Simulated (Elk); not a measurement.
## Density-of-states calculation of TiPt

TiPt (Pm-3m, 4 atoms in the cell), computed with DFT, PBEsol, all-electron APW+lo, Dirac cores, scalar-relativistic bands, no spin polarisation (Elk 11.2.3 (patched build)).

The structure derives from an entry of the Crystallography Open Database.

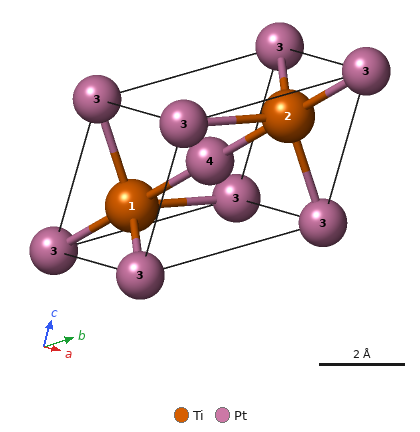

Fig. 1: The structure (ball-and-stick view of the cell of the calculation, seen slightly off an axis; atoms are numbered from 1 in the order of the input).

## The input (elk.in)
```
tasks
  0
  10

xctype
  22

rgkmax
  7.0

gmaxvr
  12.0

lmaxapw
  8

lmaxo
  6

lmaxi
  3

nrmtscf
  1.5

nempty
  10

epspot
  1e-06

epsengy
  1e-05

maxscl
  120

lradstp
  4

swidth
  0.003

sppath
  './'

avec
  0.00000000000 6.03200578981 6.03200578981
  6.03200578981 0.00000000000 6.03200578981
  6.03200578981 6.03200578981 0.00000000000

atoms
  2
  'Ti.in'
  2
  0.250000000000 0.250000000000 0.250000000000   0.000 0.000 0.000
  0.750000000000 0.750000000000 0.750000000000   0.000 0.000 0.000
  'Pt.in'
  2
  0.000000000000 0.000000000000 0.000000000000   0.000 0.000 0.000
  0.500000000000 0.500000000000 0.500000000000   0.000 0.000 0.000

ngridk
  7 7 7

wplot
  150 100 1
  -0.45 0.75
```

Run on 1 thread of Intel Xeon (Sapphire Rapids), 64 GiB of memory available, shared host.

Command:
```bash
OMP_NUM_THREADS=1 elk
```

## Standard output
```
┌─────────────────────────────────┐
│ Elk code version 11.2.3 started │
└─────────────────────────────────┘

Info(readinput): the functional depends on the density's gradient
 twice the muffin-tin radial points are taken where nrmtscf is not given

┌──────────────────┐
│ Current task : 0 │
└──────────────────┘

Info(findsymcrys): atomic basis shift (lattice) :
  0.7500000000      0.7500000000      0.7500000000
See GEOMETRY.OUT for new atomic positions

Warning(gndstate): core states of species 2 leak from the muffin-tin :   0.3124950430E-03

┌───────────────────┐
│ Current task : 10 │
└───────────────────┘

Info(writedos):
 Total density of states written to TDOS.OUT

 Partial density of states written to PDOS_Sss_Aaaaa.OUT
 for all species and atoms

 Spin-quantisation axis :    0.000000000       0.000000000       1.000000000

 Eigenvalues of a random matrix symmetrised with the site
 symmetries in the Yₗₘ basis written to ELMIREP.OUT for all
 species and atoms. Degenerate eigenvalues correspond to
 irreducible representations of each site symmetry group

 Interstitial density of states written to IDOS.OUT

 Fermi energy is at zero in plots

 DOS units are states/Hartree/unit cell

┌──────────────────┐
│ Elk code stopped │
└──────────────────┘
```

## INFO.OUT (set-up, first and last loops)
```
┌─────────────────────────┐
│ Elk code version 11.2.3 │
└─────────────────────────┘

All units are atomic (Hartree, Bohr, etc.)

┌─────────────────────────────────────────────────┐
│ Ground-state run starting from atomic densities │
└─────────────────────────────────────────────────┘

Lattice vectors :
   0.000000000       6.032005790       6.032005790
   6.032005790       0.000000000       6.032005790
   6.032005790       6.032005790       0.000000000

Reciprocal lattice vectors :
 -0.5208205634      0.5208205634      0.5208205634
  0.5208205634     -0.5208205634      0.5208205634
  0.5208205634      0.5208205634     -0.5208205634

Unit cell volume      :    438.9501935
Brillouin zone volume :   0.5650987677

Muffin-tin inner radius fraction :   0.1000000000E-01

Nuclei treated as point charges

Species : 1 (Ti)
 parameters loaded from : Ti.in
 name : titanium
 nuclear charge    :   -22.00000000
 electronic charge :    22.00000000
 atomic mass :    87256.20317
 muffin-tin radius :    2.290000000
 number of radial points in muffin-tin :    749
 inner part over the whole radius :   0.9306612033E-02
 number on inner part of muffin-tin    :    529
 approximate nuclear radius :   0.6805665174E-04
 number of mesh points to nuclear radius :    259
 atomic positions (lattice), magnetic fields (Cartesian) :
  1 :   0.00000000  0.00000000  0.00000000    0.00000000  0.00000000  0.00000000
  2 :   0.50000000  0.50000000  0.50000000    0.00000000  0.00000000  0.00000000

Species : 2 (Pt)
 parameters loaded from : Pt.in
 name : platinum
 nuclear charge    :   -78.00000000
 electronic charge :    78.00000000
 atomic mass :    355605.4401
 muffin-tin radius :    2.670000000
 number of radial points in muffin-tin :   1049
 inner part over the whole radius :   0.9563674642E-02
 number on inner part of muffin-tin    :    757
 approximate nuclear radius :   0.1029052813E-03
 number of mesh points to nuclear radius :    411
 atomic positions (lattice), magnetic fields (Cartesian) :
  1 :  -0.25000000 -0.25000000 -0.25000000    0.00000000  0.00000000  0.00000000
  2 :   0.25000000  0.25000000  0.25000000    0.00000000  0.00000000  0.00000000

Total number of atoms per unit cell :    4
Total muffin-tin volume :    260.0665020
 ratio of muffin-tin to unit cell volume :   0.5924738294

Spin treatment :
 spin-unpolarised

Number of Bravais lattice symmetries :   48
Number of crystal symmetries         :   96
Crystal has inversion symmetry
Real symmetric eigensolver will be used

k-point grid :      7     7     7
k-point offset :    0.000000000       0.000000000       0.000000000
k-point set is reduced with full crystal symmetry group
Total number of k-points :       20

Muffin-tin radius times maximum |G+k| :    7.000000000
 using average radius
Maximum |G+k| for APW functions       :    2.822580645
Maximum (1/2)|G+k|²                   :    3.983480749
Maximum |G| for potential and density :    12.00000000
Constant for pseudocharge density :    8
 order of it for each species :   15  15
 order of it for pair densities of each species (exact exchange by exxq0 0: 15) :    8  11
Radial integration step length :    4

G-vector grid sizes :     35    35    35
Number of G-vectors :    12675

Maximum angular momentum used for
 APW functions            :    8
 outer part of muffin-tin :    6
 inner part of muffin-tin :    3

Total nuclear charge    :   -200.0000000
Total core charge       :    116.0000000
Total valence charge    :    84.00000000
Total excess charge     :    0.000000000
Total electronic charge :    200.0000000

Effective Wigner radius, rₛ :   0.8061803591

Number of empty states         :     40
Total number of valence states :     83
Total number of core states    :    116

Third-order local-orbitals added for an l without core states : T
Total number of local-orbitals :    112

Exchange-correlation functional :     22     0     0
 PBEsol, Phys. Rev. Lett. 100, 136406 (2008)
 gradient requirement :    1
 generalised gradient approximation (GGA)

Smearing type :    3
 Fermi-Dirac
Smearing width :   0.3000000000E-02
Effective electronic temperature (K) :    947.3250744

Mixing type :    3
 Broyden mixing, J. Phys. A: Math. Gen. 17, L317 (1984)

Kohn-Sham potential initialised from atomic data

┌──────────────────────────────┐
│ Self-consistent loop started │
└──────────────────────────────┘

┌─────────────────┐
│ Loop number : 1 │
└─────────────────┘

Energies :
 Fermi                       :     0.24101838430081
 sum of occupied eigenvalues :     -23664.908901879
 electron kinetic            :      43899.968590172
 core electron kinetic       :      42137.557625624
 Coulomb                     :     -81704.125891117
 Coulomb potential           :     -66582.479058235
 nuclear-nuclear             :     -3545.6885913296
 electron-nuclear            :     -89817.213359548
 Hartree                     :      11658.776059761
 Madelung                    :     -48412.886362000
 xc potential                :     -982.39843381640
 exchange                    :     -772.28786806693
 correlation                 :     -12.923116320624
 electron entropic           :    -0.50528523643127E-02
 total energy                :     -38589.373338184

Charges :
 core                        :    116.0000000
 valence                     :    84.00000000
 interstitial                :    6.406441483
 muffin-tins (core leakage)
  species : 1 (Ti)
   atom 1                    :    20.24102338     ( -0.7469114767E-06)
   atom 2                    :    20.24102338     ( -0.7469114767E-06)
  species : 2 (Pt)
   atom 1                    :    76.55575588     (  0.3573377116E-03)
   atom 2                    :    76.55575588     (  0.3573377116E-03)
 total in muffin-tins        :    193.5935585
 total calculated charge     :    199.9981025
 total charge                :    200.0000000
 error                       :   0.1897452362E-02

┌─────────────────┐
│ Loop number : 2 │
└─────────────────┘

Energies :
 Fermi                       :     0.24176921974419
 sum of occupied eigenvalues :     -23665.353759043
 electron kinetic            :      43900.720902296
 core electron kinetic       :      42137.526294088
 Coulomb                     :     -81705.212207634
 Coulomb potential           :     -66580.382555461
 nuclear-nuclear             :     -3545.6885913296
 electron-nuclear            :     -89821.534006532
 Hartree                     :      11662.010390228
 Madelung                    :     -48415.020929903
 xc potential                :     -985.69210587798
 exchange                    :     -772.34004650504
 correlation                 :     -12.923635040542
 electron entropic           :    -0.48823128834409E-02
 total energy                :     -38589.759869196

Charges :
 core                        :    116.0000000
 valence                     :    84.00000000
 interstitial                :    6.378896135
 muffin-tins (core leakage)
  species : 1 (Ti)
   atom 1                    :    20.20898988     ( -0.7469115886E-06)
   atom 2                    :    20.20898988     ( -0.7469115886E-06)
  species : 2 (Pt)
   atom 1                    :    76.60156206     (  0.3558035119E-03)
   atom 2                    :    76.60156206     (  0.3558035119E-03)
 total in muffin-tins        :    193.6211039
 total calculated charge     :    199.9981271
 total charge                :    200.0000000
 error                       :   0.1872892193E-02

RMS change in Kohn-Sham potential (target) :   0.3334846837     (  0.1000000000E-05)
Absolute change in total energy (target)   :   0.3865310118     (  0.1000000000E-04)

[... loops left out ...]

┌──────────────────┐
│ Loop number : 18 │
└──────────────────┘

Energies :
 Fermi                       :     0.35083931678430
 sum of occupied eigenvalues :     -23656.525046109
 electron kinetic            :      43925.364323574
 core electron kinetic       :      42139.523802913
 Coulomb                     :     -81727.726117109
 Coulomb potential           :     -66546.462602508
 nuclear-nuclear             :     -3545.6885913296
 electron-nuclear            :     -89901.767884352
 Hartree                     :      11719.730358572
 Madelung                    :     -48454.494815855
 xc potential                :     -1035.4267671743
 exchange                    :     -773.68338711816
 correlation                 :     -12.932610491521
 electron entropic           :    -0.49213375454454E-02
 total energy                :     -38588.982712483

Charges :
 core                        :    116.0000000
 valence                     :    84.00000000
 interstitial                :    5.636069503
 muffin-tins (core leakage)
  species : 1 (Ti)
   atom 1                    :    20.02792609     ( -0.7469856875E-06)
   atom 2                    :    20.02792609     ( -0.7469856875E-06)
  species : 2 (Pt)
   atom 1                    :    77.15403916     (  0.3124950405E-03)
   atom 2                    :    77.15403916     (  0.3124950405E-03)
 total in muffin-tins        :    194.3639305
 total calculated charge     :    199.9984445
 total charge                :    200.0000000
 error                       :   0.1555452915E-02

RMS change in Kohn-Sham potential (target) :   0.6554287196E-07 (  0.1000000000E-05)
Absolute change in total energy (target)   :   0.8105780580E-06 (  0.1000000000E-04)

Convergence targets achieved

┌──────────────────┐
│ Loop number : 19 │
└──────────────────┘

Energies :
 Fermi                       :     0.35083931607505
 sum of occupied eigenvalues :     -23656.525045288
 electron kinetic            :      43925.364322821
 core electron kinetic       :      42139.523802945
 Coulomb                     :     -81727.726115908
 Coulomb potential           :     -66546.462605625
 nuclear-nuclear             :     -3545.6885913296
 electron-nuclear            :     -89901.767878802
 Hartree                     :      11719.730354223
 Madelung                    :     -48454.494813096
 xc potential                :     -1035.4267624835
 exchange                    :     -773.68338707926
 correlation                 :     -12.932610490223
 electron entropic           :    -0.49213377208306E-02
 total energy                :     -38588.982711994

Charges :
 core                        :    116.0000000
 valence                     :    84.00000000
 interstitial                :    5.636069514
 muffin-tins (core leakage)
  species : 1 (Ti)
   atom 1                    :    20.02792615     ( -0.7469851457E-06)
   atom 2                    :    20.02792615     ( -0.7469851457E-06)
  species : 2 (Pt)
   atom 1                    :    77.15403910     (  0.3124950430E-03)
   atom 2                    :    77.15403910     (  0.3124950430E-03)
 total in muffin-tins        :    194.3639305
 total calculated charge     :    199.9984445
 total charge                :    200.0000000
 error                       :   0.1555452914E-02

┌──────────────────────────────┐
│ Self-consistent loop stopped │
└──────────────────────────────┘

Warning : core states of species 2 leak from the muffin-tin :   0.3124950430E-03

Wrote STATE.OUT
```

## File EVALCORE.OUT
```
Species :    1 (Ti), atom :    1
 n =  1, l =  0, k =  1 :   -178.1475335
 n =  2, l =  0, k =  1 :   -19.17859480
 n =  2, l =  1, k =  1 :   -15.92681051
 n =  2, l =  1, k =  2 :   -15.71509991

Species :    1 (Ti), atom :    2
 n =  1, l =  0, k =  1 :   -178.1475335
 n =  2, l =  0, k =  1 :   -19.17859480
 n =  2, l =  1, k =  1 :   -15.92681051
 n =  2, l =  1, k =  2 :   -15.71509991

Species :    2 (Pt), atom :    1
 n =  1, l =  0, k =  1 :   -2876.592262
 n =  2, l =  0, k =  1 :   -504.6118143
 n =  2, l =  1, k =  1 :   -483.6015358
 n =  2, l =  1, k =  2 :   -420.0868733
 n =  3, l =  0, k =  1 :   -118.1794633
 n =  3, l =  1, k =  1 :   -108.7583580
 n =  3, l =  1, k =  2 :   -94.79653581
 n =  3, l =  2, k =  2 :   -79.12251497
 n =  3, l =  2, k =  3 :   -76.11264505
 n =  4, l =  0, k =  1 :   -25.03396375
 n =  4, l =  1, k =  1 :   -21.03992170
 n =  4, l =  1, k =  2 :   -17.71099315
 n =  4, l =  2, k =  2 :   -11.17340947
 n =  4, l =  2, k =  3 :   -10.55433970
 n =  5, l =  0, k =  1 :   -3.282925849

Species :    2 (Pt), atom :    2
 n =  1, l =  0, k =  1 :   -2876.592262
 n =  2, l =  0, k =  1 :   -504.6118143
 n =  2, l =  1, k =  1 :   -483.6015358
 n =  2, l =  1, k =  2 :   -420.0868733
 n =  3, l =  0, k =  1 :   -118.1794633
 n =  3, l =  1, k =  1 :   -108.7583580
 n =  3, l =  1, k =  2 :   -94.79653581
 n =  3, l =  2, k =  2 :   -79.12251497
 n =  3, l =  2, k =  3 :   -76.11264505
 n =  4, l =  0, k =  1 :   -25.03396375
 n =  4, l =  1, k =  1 :   -21.03992170
 n =  4, l =  1, k =  2 :   -17.71099315
 n =  4, l =  2, k =  2 :   -11.17340947
 n =  4, l =  2, k =  3 :   -10.55433970
 n =  5, l =  0, k =  1 :   -3.282925849
```

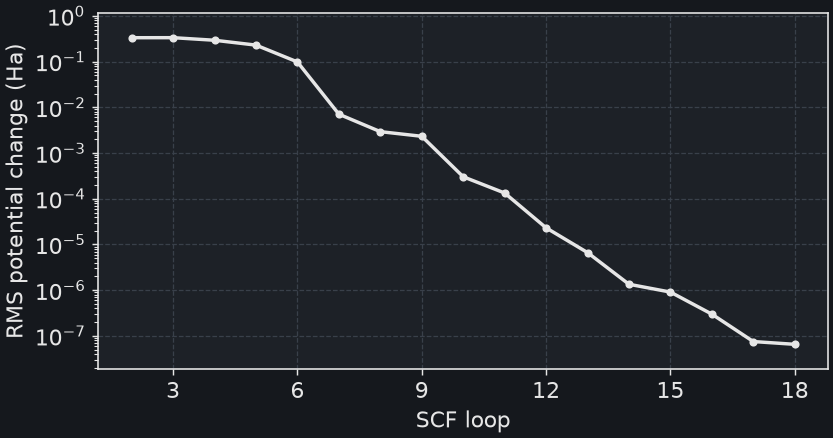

Fig. 2: Convergence of the self-consistent field: RMS potential change against the SCF loop. The residual falls almost steadily, with no more than small rises.

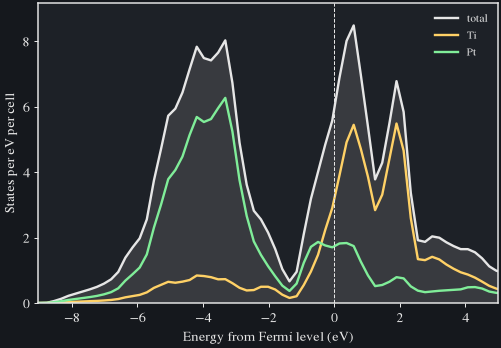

Fig. 3: Density of states (resolved by atom and angular momentum inside the muffin-tin spheres), with energies from the Fermi level.

## Results in brief

```json
{"quantity": "outcome", "value": "converged"}
{"quantity": "space group (tolerance 0.01 Å)", "value": "Pm-3m (221)"}
{"quantity": "total energy", "value": "−38588.982712 hartree"}
{"quantity": "Fermi energy", "value": "0.350839 hartree"}
{"quantity": "wall time", "value": "47 s"}
{"quantity": "peak memory", "value": "0.09 GiB"}
```

## Remarks

The program warns: core states of species 2 leak from the muffin-tin. Spin–orbit coupling is left out, which matters for Pt.
